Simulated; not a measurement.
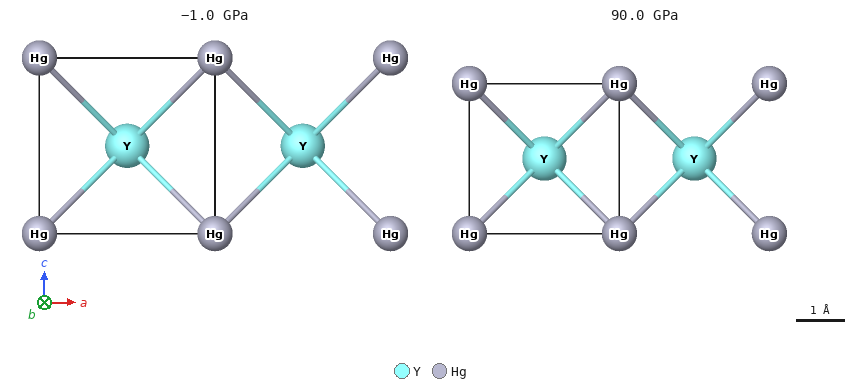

Solid YHg (set up in Pm-3m), relaxed (cell and atoms) at several target pressures. The picture shows the first and the last member. Style: ball-and-stick. Shown: the cell of the calculation, repeated 2 × 1 × 1 with one cell outlined, along the b axis.

Computed with an electronic-structure code: DFT PBEsol, scalar-relativistic, plane waves, PAW. Settings: plane-wave cutoff 420 eV; k-point mesh 12 × 12 × 12 at −1.0 to 50.0, 14 × 14 × 14 at 90.0 GPa; occupations gaussian; smearing width 0.1 eV; no spin polarisation; cell and atoms relaxed; force threshold 0.008 eV/Å.

```
pressure (GPa)  volume (Å³/atom)  a (Å)
          −1.0            24.976  3.683
           0.0            24.635  3.666
           1.0            24.310  3.650
           4.0            23.463  3.607
          12.0            21.757  3.517
          25.0            19.905  3.415
          50.0                 ?      ?
          90.0            15.577  3.147
```

Question: Fill in the missing row.

Answer: Murnaghan's form V = V₀(1 + B′P/B₀)^(−1/B′), with V₀ = 24.635 Å³ from the row at zero pressure, fits the other rows with B₀ = 77.0 GPa and B′ = 3.61 (largest miss 0.033 Å³). At 50.0 GPa it gives 24.635 × (1 + 3.61 × 50.0/77.0)^(−1/3.61) = 17.633 Å³ per atom. The calculation gives 17.681 Å³/atom (a = 3.282 Å). The estimate is 0.048 Å³/atom too low. From the first member to the last: Y–Y 3.683 → 3.147 Å, Hg–Y 3.189 → 2.725 Å.

The whole series:

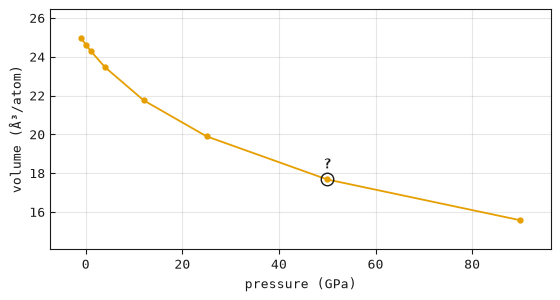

Whether another phase lies lower wasn't checked.

Timing: 8 of the runs behind this (inputs of 2 atoms) needed 14 to 28 s of wall time each (median 17 s), on one thread of Arm Neoverse V1 or Arm Neoverse V2. Of these: PBEsol cell relaxation, 17 s. Launch command: `dft run input.yaml --threads 1 --pin off --max-ram 2560MiB --backend cpu --events-out ev --progress --plain --runs-dir out`. The hosts were shared, so the times are rough. The program was a development build.
